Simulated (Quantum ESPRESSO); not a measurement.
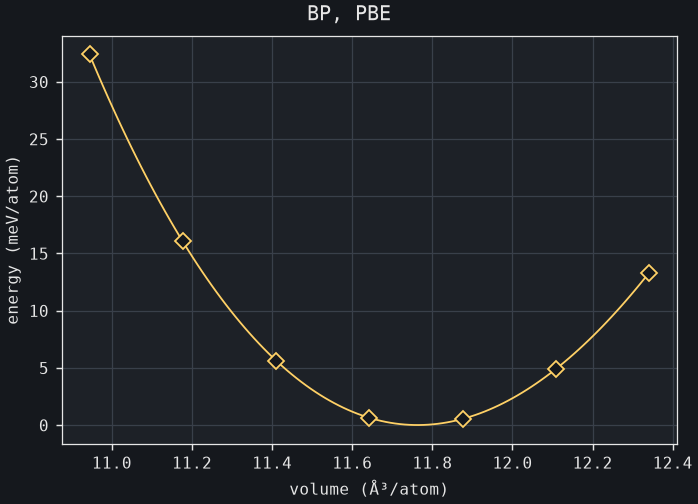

Computed with Quantum ESPRESSO 7.5: plane-wave DFT, no spin polarisation; energies at scaled volumes of the given cell, shape and fractions fixed, counted from the fit's minimum, third-order Birch-Murnaghan fit. Level: PBE.

k mesh 10×10×5; occupations Fermi–Dirac; smearing width 0.05 eV; potentials SSSP 1.3 efficiency PBE; wave cutoff 748.3 eV; density cutoff 5987 eV.

Starting cell:
```xyz
4
Lattice="3.1883 0.0000 0.0000 -1.5942 2.7612 0.0000 0.0000 0.0000 5.2901" Properties=species:S:1:pos:R:3 pbc="T T T"
P     0.0000    1.8408    1.9816
P     1.5942    0.9204    4.6267
B     0.0000    1.8408    0.0022
B     1.5942    0.9204    2.6472
```

Energy against volume for BP, space group P6_3mc (No. 186).

A third-order Birch–Murnaghan fit gives V0 = 11.76 Å³/atom, B0 = 162 GPa and B′ = 3.8. The energy is 32.41 meV/atom at volume 10.94 Å³/atom and 13.31 meV/atom at 12.34 Å³/atom; the lowest computed point is at volume 11.88 Å³/atom (0.54 meV/atom).

Keep in mind: the atomic fractions, and in a volume scan the shape, are frozen while scaling, which makes layered, chain and framework solids too stiff.

Input of the run:
```
&CONTROL
  calculation = 'scf'
  prefix = 'pwscf'
  outdir = './tmp'
  pseudo_dir = './pseudo'
  tprnfor = .true.
  tstress = .true.
  disk_io = 'nowf'
/
&SYSTEM
  ibrav = 0
  nat = 4
  ntyp = 2
  ecutwfc = 55
  ecutrho = 440
  nbnd = 14
  occupations = 'smearing'
  smearing = 'fd'
  degauss = 0.00367493
/
&ELECTRONS
  conv_thr = 8d-10
  electron_maxstep = 120
  mixing_beta = 0.5
/
ATOMIC_SPECIES
P     30.9738 P.pbe-n-rrkjus_psl.1.0.0.UPF
B     10.8100 b_pbe_v1.4.uspp.F.UPF
CELL_PARAMETERS angstrom
   3.1883156361    0.0000000000    0.0000000000
  -1.5941578181    2.7611623362    0.0000000000
   0.0000000000    0.0000000000    5.2900735300
ATOMIC_POSITIONS crystal
P      0.3333333333    0.6666666667    0.3745926600
P      0.6666666667    0.3333333333    0.8745926600
B      0.3333333333    0.6666666667    0.0004073400
B      0.6666666667    0.3333333333    0.5004073400
K_POINTS automatic
10 10 5 0 0 0
```

Launched with:
```bash
OMP_NUM_THREADS=1 pw.x -in pw.in > pw.out
```

Time and hardware: the PBE equation of state behind this (4 atoms in its input) took 3.1 min of wall time on one thread of Arm Neoverse V1. The host was shared with other jobs.
